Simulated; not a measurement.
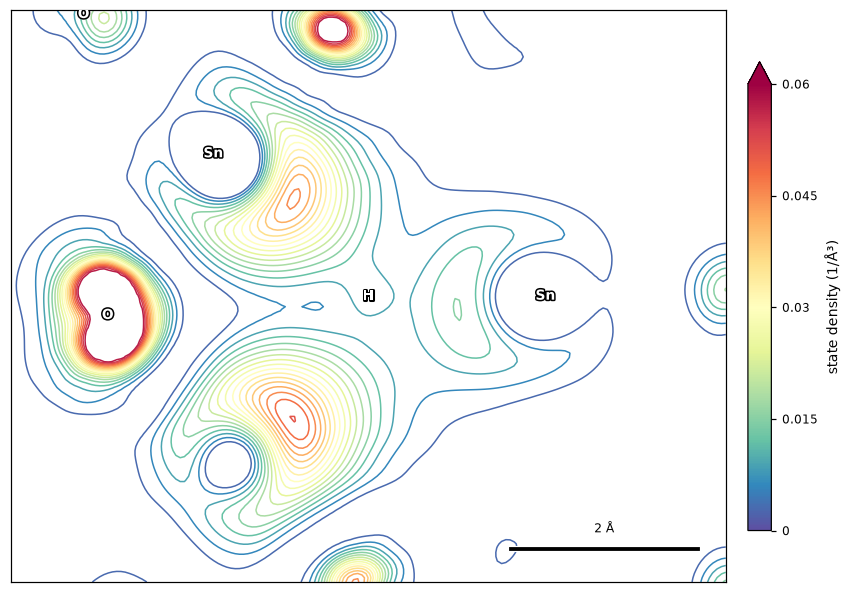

H on an oxygen site in SnO2 (36-site supercell, relaxed). Density of the Kohn–Sham states between +0.46 and +1.06 eV from the Fermi level, scaled to one electron: a map on a plane through the defect site (centre) and two of its neighbours; periodic copies of the defect may show near the edges.

Host space group I4/m; k mesh 2×2×1, Gaussian smearing of 0.05 eV; spin-polarised. The host cell comes from a database of computed structures, not from a measurement. Periodic copies of the defect are only 7.8 Å apart, so its states may overlap. The defect started at one place with small seeded moments; other sites and spin states weren't tried.

All numbers below come from DFT PBE, scalar-relativistic, plane waves, PAW.

Core electrons are frozen (PAW), so the fields are smoothed inside the atomic spheres.

Is this a localised defect state, and where does it sit?

The summed density of these states is partly localised: about 50 % of it stands above the even share that like atoms far from the site hold, and about 30 % lies on the four atoms within 2.5 Å of the site, out of 36. The largest shares are on one Sn atom 2.4 Å from the site (10 %), one Sn atom 2.3 Å from the site (10 %), the H atom at the site (under 10 %) and one O atom 2.8 Å from the site (under 10 %).
Shares are sums over atomic cells sized by the Bader volumes.
The cell has no gap at its Fermi level, and in so small a cell a shallow state also piles up near the site, so this doesn't show a bound level.
Projected on a minimal set of atomic orbitals, a measure other than the cells, its character is Sn 5s (40 %), O 2p (35 %) and Sn 5p (15 %).
The window holds 4 spin-orbitals, empty.
The perfect supercell's gap on this k mesh is 1.8 eV (semilocal functionals narrow gaps, and a coarse mesh can miss the band edges).

Run times: 2.2 min (state densities), 16 s (perfect supercell) and 3.2 min (neutral defect), on 4 threads of Arm Neoverse N1 (shared host).
